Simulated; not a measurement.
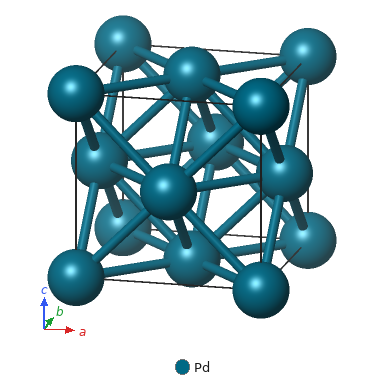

System: Pd, space group Fm-3m (No. 225). The picture shows the conventional cell.

Structure:
```
CELL_PARAMETERS angstrom
0.00000 1.94490 1.94490
1.94490 0.00000 1.94490
1.94490 1.94490 0.00000
ATOMIC_POSITIONS crystal
Pd 0.00000 0.00000 0.00000
```

Calculation: periodic Kohn-Sham DFT of a crystal at fixed atoms, scaled to the stated factor times the given cell; pressure positive in compression. Level: PBEsol.

```tsv
setting	value
method	frozen-core PAW
relativity	scalar
k mesh	18×18×18
occupations	Fermi–Dirac
smearing width	0.05 eV
wave cutoff	420 eV
PAW set	soft_2
```

V(given) is 14.71 Å³/atom.

What does the calculation give for the pressure against V/V(given)? The V/V(given) takes the values 0.96, 0.99, 1.02, 1.06.

The pressure falls from 6.6 GPa at V/V(given) 0.96 to −11.7 GPa at 1.06, and changes sign near 0.99.

```csv
V/V(given),pressure (GPa)
0.96,6.6
0.99,-0.2
1.02,-5.8
1.06,-11.7
```

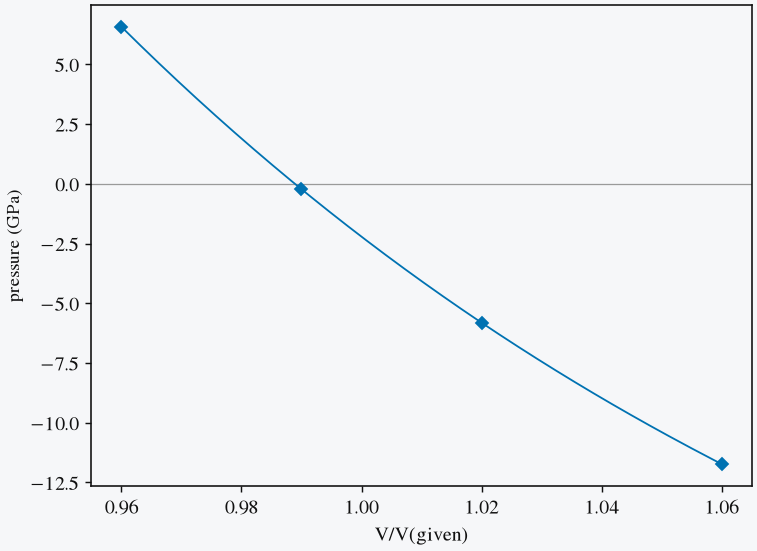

Keep in mind: PAW files made with PBE.

Cost: 4 timed runs behind this took 3.4 to 3.8 s of wall time each, on one thread of Intel Xeon Platinum 8259CL (Skylake/Cascade Lake). Launch command: `dft run input.yaml --threads 1 --pin off --max-ram 3072MiB --backend cpu --events-out ev --progress --plain --runs-dir out`. The hosts were shared, so the times are rough. The program was a development build.
